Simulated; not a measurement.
The compound is Cu₂S (space group Fm-3m, No. 225), taken as the input geometry of an electronic-structure calculation (not necessarily at equilibrium).

```cif
data_structure
_symmetry_space_group_name_H-M 'Fm-3m'
_symmetry_Int_Tables_number 225
_cell_length_a 5.5530
_cell_length_b 5.5530
_cell_length_c 5.5530
_cell_angle_alpha 90.000
_cell_angle_beta 90.000
_cell_angle_gamma 90.000
_cell_volume 171.23
loop_
_atom_site_label
_atom_site_type_symbol
_atom_site_symmetry_multiplicity
_atom_site_Wyckoff_symbol
_atom_site_fract_x
_atom_site_fract_y
_atom_site_fract_z
_atom_site_occupancy
Cu1 Cu 8 c 0.25000 0.25000 0.75000 1
S1 S 4 a 0.00000 0.00000 0.00000 1
```

Describe how the polyhedra about Cu are linked (bonds: Cu–S below 2.7 Å).

Cu: CuS4 tetrahedron, sharing edges with six neighbours and corners with 16 neighbours.

They form a three-dimensional framework of corner- and edge-sharing tetrahedra.

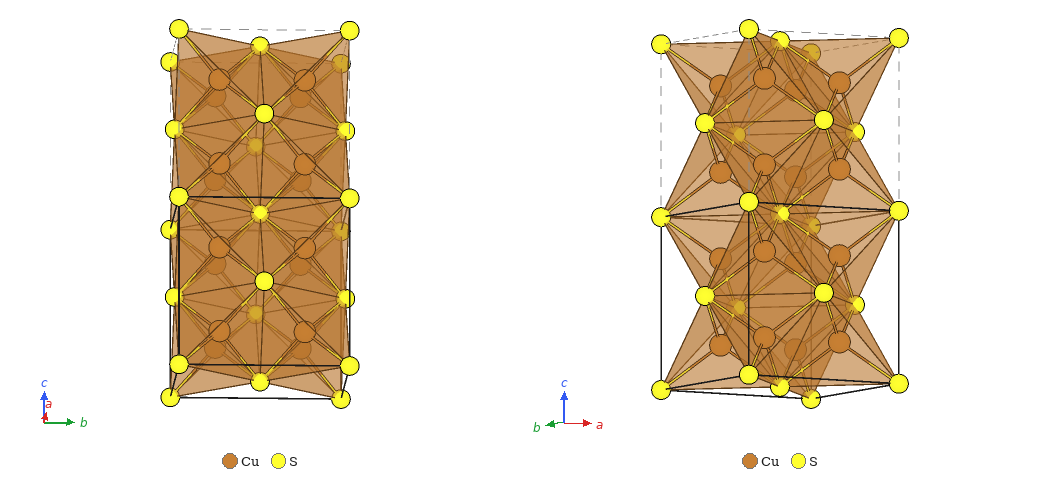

Polyhedra are drawn about Cu (bonds: Cu–S below 2.7 Å); other atoms are plain spheres. Two views of the same piece.

The calculation behind this (3 atoms in its input) took 31 s (wall time) on one thread of Arm Neoverse V2. Launch command: `dft run input.yaml --threads 1 --pin off --max-ram 4096MiB --backend cpu --events-out ev --progress --plain --runs-dir out`. The host was shared, and the program was a development build.
